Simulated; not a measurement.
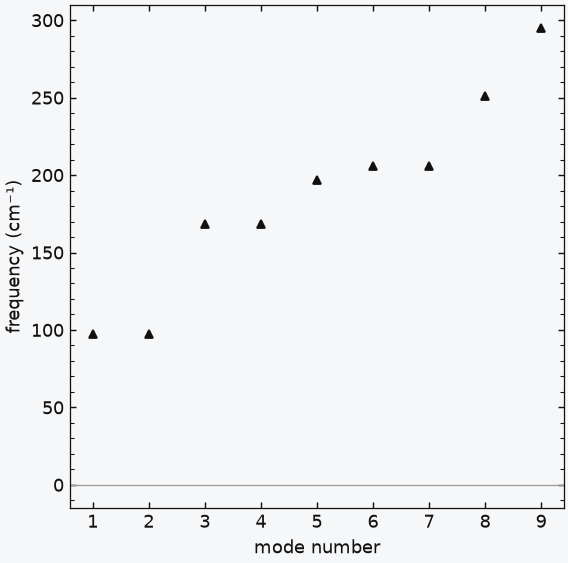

Computed with an electronic-structure code: harmonic phonon frequencies at the zone centre with atoms at rest in the given cell, without the long-range term of polar modes, the three translations left out, imaginary frequencies are negative; plane waves with PAW datasets, Γ-centred k mesh. Level: PBEsol, no spin polarisation.

wave cutoff 420 eV; k mesh 16×16×6; occupations Fermi–Dirac; smearing width 0.15 eV; pressure 0 GPa; phonon method linear response.

The given structure:
```
CELL_PARAMETERS angstrom
2.78597 0.00000 0.00000
0.00000 2.78597 0.00000
0.00000 0.00000 7.56978
ATOMIC_POSITIONS crystal
Al 0.00000 0.00000 0.50000
Al 0.50000 0.50000 0.22139
Al 0.50000 0.50000 0.77861
Cu 0.00000 0.00000 0.00000
```

**Figure.** Zone-centre optical phonon frequencies (the three acoustic modes are left out) for Al₃Cu, space group P4/mmm (No. 123).

No frequency is imaginary, so the structure is stable to these displacements (zone-boundary modes weren't tested here). The highest mode lies at 294.8 cm⁻¹. The optical modes lie at 97.1 (×2), 168.4 (×2), 196.7, 206.1 (×2), 251.1, 294.8 cm⁻¹.

Limits of the calculation: metal sensitive to the k mesh.

Input of the run:
```
crystal:
  lattice:
    - [2.7859707299, 0.0, 0.0]
    - [0.0, 2.7859707299, 0.0]
    - [0.0, 0.0, 7.5697807156]
  atoms:
    - { symbol: Al, position: [0.0, 0.0, 0.5] }
    - { symbol: Al, position: [0.5, 0.5, 0.2213906882] }
    - { symbol: Al, position: [0.5, 0.5, 0.7786093118] }
    - { symbol: Cu, position: [0.0, 0.0, 0.0] }
basis:
  ecutwfc: 420
kpoints:
  mp_grid: { grid: [16, 16, 6] }
hamiltonian:
  xc: pbesol
scf:
  occupations: { method: fermi_dirac, width: 0.15 }
output:
  eigenvalues: true
phonons:
  method: dfpt
  eigenvectors: true
```

Launched with:
```bash
dft run input.yaml --threads 1 --pin off --max-ram 3072MiB --backend cpu --events-out ev --progress --plain --runs-dir out
```

Run time: a run of the PBEsol phonon calculation behind this took 2.4 min of wall time on one thread of Intel Xeon Platinum 8488C (Sapphire Rapids), with a peak memory of 1.4 GiB. The host was shared, and the program was a development build.
